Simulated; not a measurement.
# Calculations on TiMo

### Relaxation

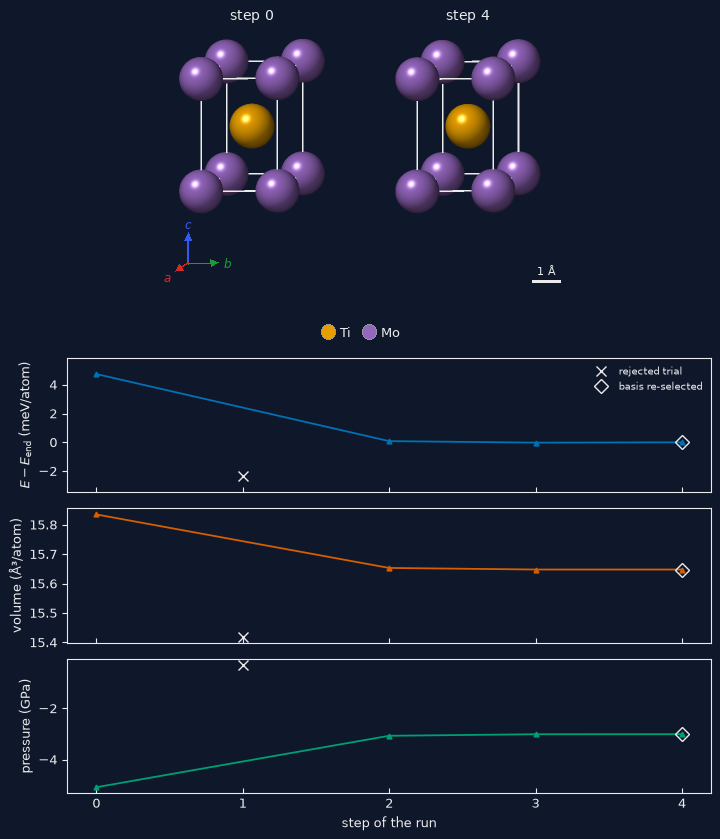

First and last geometry of a relaxation of solid TiMo (set up in Cmmm), with the history of the run. Style: spheres-only. Shown: the cell of the calculation, slightly off an axis.

Case: relaxed at -3 GPa.

The calculation used DFT PBEsol, scalar-relativistic, plane waves, PAW.

Input
```yaml
crystal:
  lattice:
    - [1.5856819497, -2.3314879692, 0.0]
    - [1.5856819497, 2.3314879692, 0.0]
    - [0.0, 0.0, 4.2831879609]
  atoms:
    - { symbol: Ti, position: [0.5, 0.5, 0.5] }
    - { symbol: Mo, position: [0.0, 0.0, 0.0] }
basis:
  ecutwfc: 420
kpoints:
  mp_grid: { grid: [16, 16, 10] }
hamiltonian:
  xc: pbesol
scf:
  occupations: { method: gaussian, width: 0.1 }
output:
  forces: true
  stress: true
  eigenvalues: true
relax:
  adjacent_minimum: "off"
  f_tol: 0.008
  max_steps: 50
  cell: { stress_tol: 0.08, p_target: -3.0 }
```

Run as
```bash
dft run input.yaml --threads 1 --pin off --max-ram 1331MiB --backend cpu --events-out ev --progress --plain --runs-dir out
```

Q: Did the run converge, and what did it change?

A: It converged. No atom moves by more than 0.005 Å relative to the cell. The volume changes by −1.2 %, with a = b 2.820 → 2.807 Å (−0.5 %), c 4.283 → 4.269 Å (−0.3 %). Among the contacts that change: Mo2–Mo2 2.820 → 2.807 Å, Ti1–Ti1 2.820 → 2.807 Å, Ti1–Ti1 (another image) 3.171 → 3.160 Å, Ti1–Mo2 2.665 → 2.656 Å. The space group stays Cmmm (No. 65). After 2 accepted moves (4 points after the start) the energy has fallen by 4.7 meV per atom. With the target pressure of -3 GPa, the enthalpy E + pV changes by −1.2 meV per atom. All forces vanish by symmetry, so only the cell relaxes. The pressure goes from −5.08 to −3.01 GPa. The line search rejected the trial step at point 1 of the run, counted from 0. The SCF was repeated once at an unchanged geometry on a basis and grid sized afresh for the cell, which shifted the energy by less than 0.05 meV per atom at most. The run took about 60 core-seconds on a shared host.

```csv
step,"E − E(0), meV/atom","pressure, GPa","volume, Å³/atom",note
0,0.00,-5.08,15.835,
1,-7.07,-0.31,15.420,rejected
2,-4.66,-3.07,15.653,
3,-4.76,-3.01,15.648,
4,-4.74,-3.01,15.648,"same geometry, new basis"
```

### Relaxation

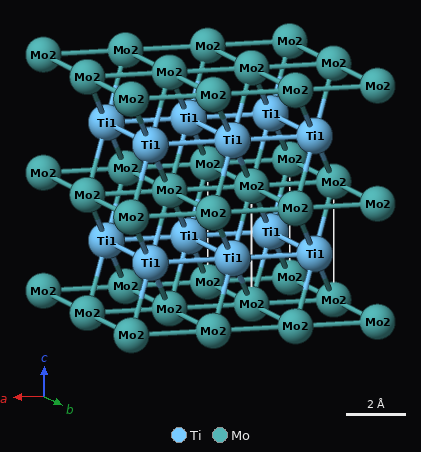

A crystal of TiMo (set up in Cmmm), before the relaxation. The picture is a ball-and-stick view of the cell of the calculation, repeated 3 × 2 × 2 with one cell outlined, seen from a free direction.

All numbers below come from DFT PBEsol, scalar-relativistic, plane waves, PAW.

Input file:
```yaml
crystal:
  lattice:
    - [1.593572, -2.3604228448, 0.0]
    - [1.593572, 2.3604228448, 0.0]
    - [0.0, 0.0, 4.2507215034]
  atoms:
    - { symbol: Ti, position: [0.5, 0.5, 0.5] }
    - { symbol: Mo, position: [0.0, 0.0, 0.0] }
basis:
  ecutwfc: 420
kpoints:
  mp_grid: { grid: [16, 16, 10] }
hamiltonian:
  xc: pbesol
scf:
  occupations: { method: gaussian, width: 0.1 }
output:
  forces: true
  stress: true
  eigenvalues: true
relax:
  adjacent_minimum: "off"
  f_tol: 0.005
  max_steps: 80
  cell: { stress_tol: 0.05 }
```

Command:
```bash
dft run input.yaml --threads 1 --pin off --max-ram 1331MiB --backend cpu --events-out ev --progress --plain --runs-dir out
```

### Where does the relaxation end?

The atoms keep their places relative to the cell (all moves are under 0.005 Å). The drawn cell changes as follows: a = b 2.848 → 2.793 Å (−1.9 %), c 4.251 → 4.243 Å (−0.2 %), γ 112.0° → 111.6°; the volume changes by −3.7 %. Among the contacts that change: Mo2–Mo2 2.848 → 2.793 Å, Ti1–Ti1 2.848 → 2.793 Å, Ti1–Ti1 (another image) 3.187 → 3.142 Å, Ti1–Mo2 3.176 → 3.136 Å. The space group stays Cmmm (No. 65). Over 4 accepted moves (6 points after the start) the energy falls by 13.9 meV per atom. All forces vanish by symmetry, so only the cell relaxes. Pressure: −6.67 GPa at the start and 0.00 GPa at the end. The line search rejected the trial step at point 1 of the run, counted from 0. At 1 point the geometry stayed and the basis and grid were re-selected for the new cell (energy shift of 0.1 meV per atom at most each time).

After the run, drawn alike:

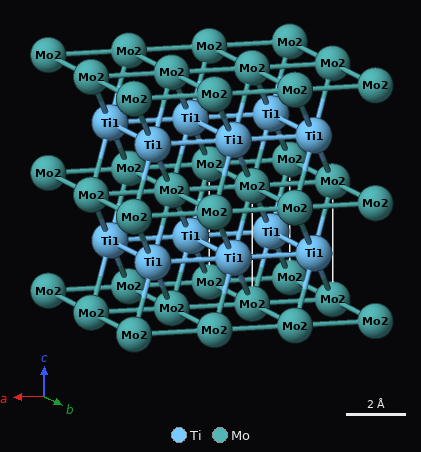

### A change

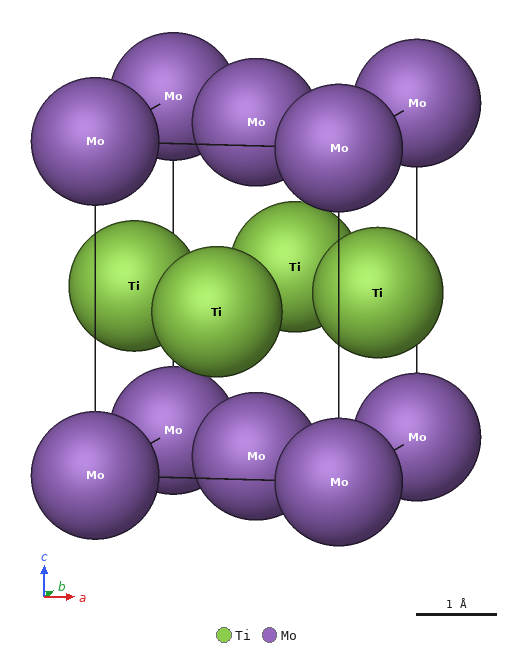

The starting point is a crystal of TiMo (set up in Cmmm). A spheres-only model of the conventional cell (2 times the calculation's cell), seen slightly off an axis. Lengths and directions refer to the drawn axes.

Theory: DFT PBEsol, scalar-relativistic, plane waves, PAW. (plane-wave cutoff 420 eV; k-point mesh 16 × 16 × 10; occupations gaussian; smearing width 0.1 eV; no spin polarisation)

The variant: The crystal is put under a hydrostatic pressure of 15 GPa. Cell and atoms are relaxed at that pressure.

**What does the calculation give for the changed structure?**

It costs 45.3 meV per atom. The pressure goes from 0.0 to 15.0 GPa. The volume changes by −6.7 %, with a 3.142 → 3.063 Å (−2.5 %), b 4.619 → 4.523 Å (−2.1 %), c 4.243 → 4.146 Å (−2.3 %). The atoms keep their places relative to the cell (all moves are under 0.005 Å). Near-neighbour distances before and after: Mo–Ti 2.640 → 2.577 Å, Ti–Ti 2.793 → 2.732 Å, Mo–Mo 2.793 → 2.732 Å. The space group stays Cmmm (No. 65).

The changed structure in the same view:

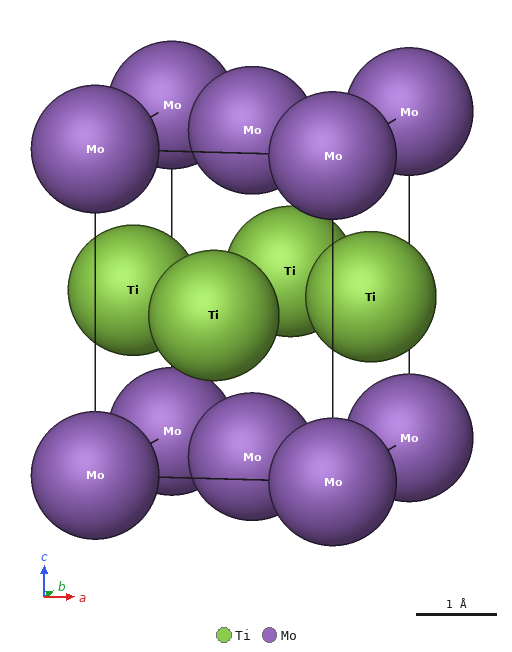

### Series

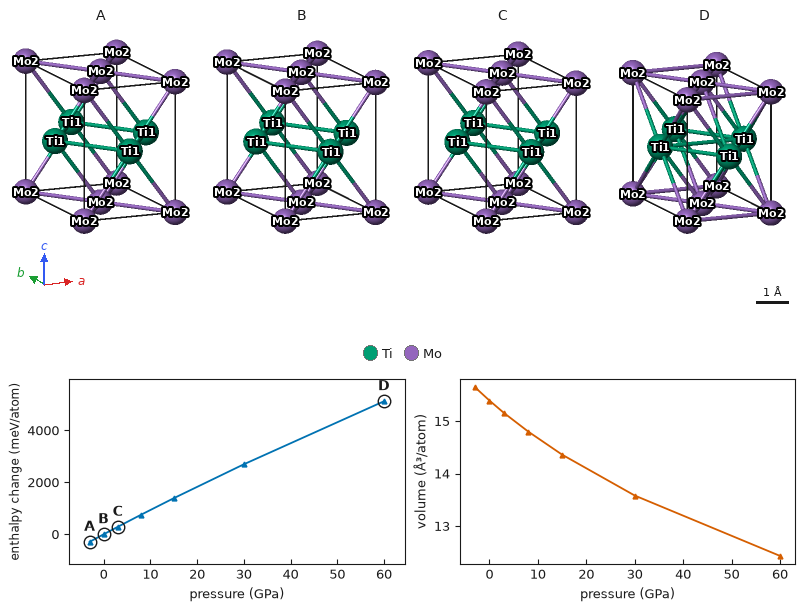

Members of a series of calculations on solid TiMo (set up in Cmmm), marked on the first curve. The picture is a ball-and-stick view of the conventional cell (2 times the calculation's cell), seen slightly off an axis. Lengths and directions refer to the drawn axes.

These are results of DFT PBEsol, scalar-relativistic, plane waves, PAW, not measurements. Settings: plane-wave cutoff 420 eV; occupations gaussian; smearing width 0.1 eV; no spin polarisation. The k-mesh is chosen for each cell (16×16×10, 18×18×10).

> Describe the series.

The structure is relaxed at several pressures. A (pressure −3.0 GPa): enthalpy change −290 meV/atom, volume 15.65 Å³ per atom. B (pressure 0.0 GPa): enthalpy change 0.0 meV/atom, volume 15.39 Å³ per atom. C (pressure 3.0 GPa): enthalpy change 286 meV/atom, volume 15.16 Å³ per atom. D (pressure 60.0 GPa): enthalpy change 5125 meV/atom, volume 12.43 Å³ per atom. The rest compares A with D. The volume changes by −20.5 %, with a 3.160 → 2.911 Å (−7.9 %), b 4.640 → 4.315 Å (−7.0 %), c 4.269 → 3.960 Å (−7.2 %). Among the bonded contacts that change: Ti–Ti 3.160 → 2.911 Å, Mo–Mo 3.160 → 2.911 Å, Mo–Ti 3.153 → 2.928 Å.
